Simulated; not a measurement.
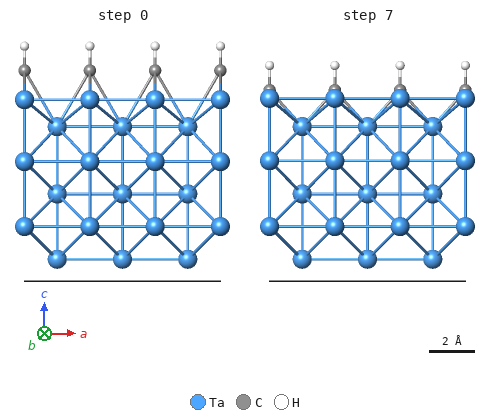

The structure of a slab of composition Ta₆HC (cut from the Fm-3m phase) before (left) and after (right) a constrained relaxation, at one scale.

A ball-and-stick model of the 3 × 2 repeat of the cell, outlined in the plane, without the vacuum, seen along the b axis.

Case: CH put at a bridge Ta-Ta site. The slab is the (1 1 0) face of Ta with CH on it. 3 atoms are held fixed.

Level of theory: DFT PBEsol, scalar-relativistic, plane waves, PAW.

Input file:
```yaml
crystal:
  lattice:
    - [2.9525883348, 0.0, 0.0]
    - [0.0, 4.1755904672, 0.0]
    - [0.0, 0.0, 27.4814708371]
  atoms:
    - { symbol: Ta, position: [0.5, 0.5, 0.3092993112] }
    - { symbol: Ta, position: [0.0, 0.0, 0.363018931] }
    - { symbol: Ta, position: [0.5, 0.5, 0.4167385509] }
    - { symbol: Ta, position: [0.0, 0.0, 0.4698906669] }
    - { symbol: Ta, position: [0.5, 0.5, 0.5274161381] }
    - { symbol: Ta, position: [0.0, 0.0, 0.5718159958] }
    - { symbol: C, position: [0.0, 0.5, 0.6198483594] }
    - { symbol: H, position: [0.0, 0.5, 0.6598753291] }
basis:
  ecutwfc: 420
kpoints:
  mp_grid: { grid: [10, 7, 1] }
hamiltonian:
  xc: pbesol
scf:
  occupations: { method: gaussian, width: 0.1 }
output:
  forces: true
  eigenvalues: true
  write_density: true
  write_potential: true
  elf: true
  volumetric_format: npy
relax:
  adjacent_minimum: "off"
  f_tol: 0.03
  max_steps: 70
  constraints: [{ sites: [0, 1, 2] }]
efield:
  axis: 3
  dipole_correction: true
  ramp_width: 0.04
```

Launched with:
```bash
dft run input.yaml --threads 2 --pin off --max-ram 5120MiB --backend cpu --events-out ev --progress --plain --runs-dir out
```

Describe what moved and what it gained.

Answer. The atom that moves furthest is C7 (0.89 Å along the normal (−c)). Largest moves by element: C 0.89 Å, H 0.87 Å, Ta 0.06 Å. The lattice vectors keep their values. Among the contacts that change: Ta5–C7 2.938 → 2.208 Å, Ta6–C7 2.470 → 2.120 Å, Ta2–Ta4 2.937 → 2.976 Å, Ta5–Ta6 2.833 → 2.857 Å. Bond angles that change, for instance: Ta6–C7–Ta6 115.4° → 160.0°, Ta5–C7–Ta5 60.3° → 83.9°, Ta6–C7–H8 122.3° → 100.0°. After 6 accepted moves (7 points after the start) the energy has fallen by 2.820 eV per cell of the calculation. Largest force component left free by the constraints: 4.3 eV/Å at the start, 0.022 eV/Å at the end. 1 step only repeated the SCF at the same geometry. The run took 73 s on 2 threads of Intel(R) Xeon(R) 6975P-C (Granite Rapids), on a shared host, peak memory 0.78 GiB.

Limits of the set-up: the periodic images lie only 3.0 Å apart, so the values are limited by the cell's size.
